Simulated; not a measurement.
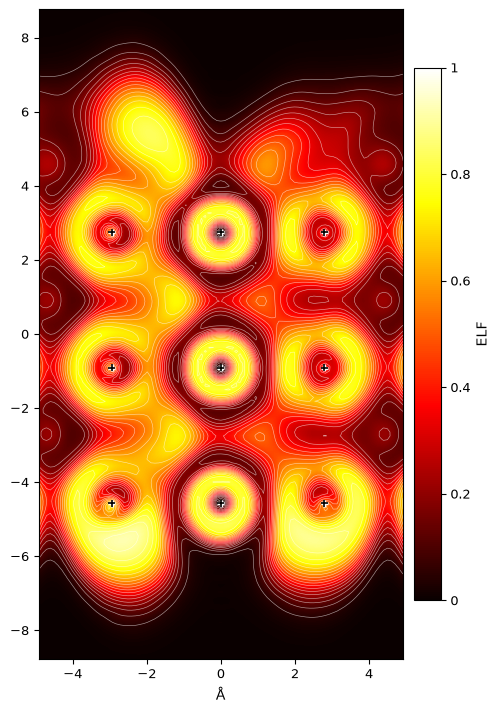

The ELF on a plane through atoms (crosses mark nuclei in the plane).

The calculation used DFT PBEsol, scalar-relativistic, plane waves, PAW.

Candidates:
A. ZrSi$_{2}$ (slab), a = 3.67 Å, b = 7.51 Å, c = 24.14 Å, α = 90.00°, β = 90.00°, γ = 104.16°. Not relaxed (largest force 1.3 eV/Å).
B. Li, a = 3.55 Å, b = 3.55 Å, c = 3.21 Å, α = 90.04°, β = 89.96°, γ = 90.00°. Space group I4/mmm; computed without spin polarisation.
C. ZrO$_{2}$, a = 6.73 Å, b = 7.31 Å, c = 7.31 Å, α = 90.92°, β = 116.26°, γ = 116.26°. Space group P2₁/c; a cell that goes back to a database of computed crystals (as listed there, or changed since), not necessarily the ambient phase.

### Which candidate gave the map?

Candidate A: ZrSi$_{2}$ on the (110) plane of the calculation cell, a cut from vacuum to vacuum, which holds Zr and Si. Zr–Si (2.80 Å): the ELF peaks at about 0.80 in the valence shell of Si, 0.9 Å from its nucleus, and is about 0.40 at the midpoint. Zr–Si (2.95 Å): the ELF peaks at about 0.70 in the valence shell of Si, 1.0 Å from its nucleus, and is about 0.35 at the midpoint.

Wall times: PBEsol cell relaxation, 7.8 s on 4 threads; PBEsol single point (2 runs, 18 to 24 atoms), 2.7 s to 2.3 min each on 2 to 4 threads. They ran on Arm Neoverse V1 or Arm Neoverse V2. Each time covers all that its run computed. The hosts were shared with other jobs. The program was a development build.
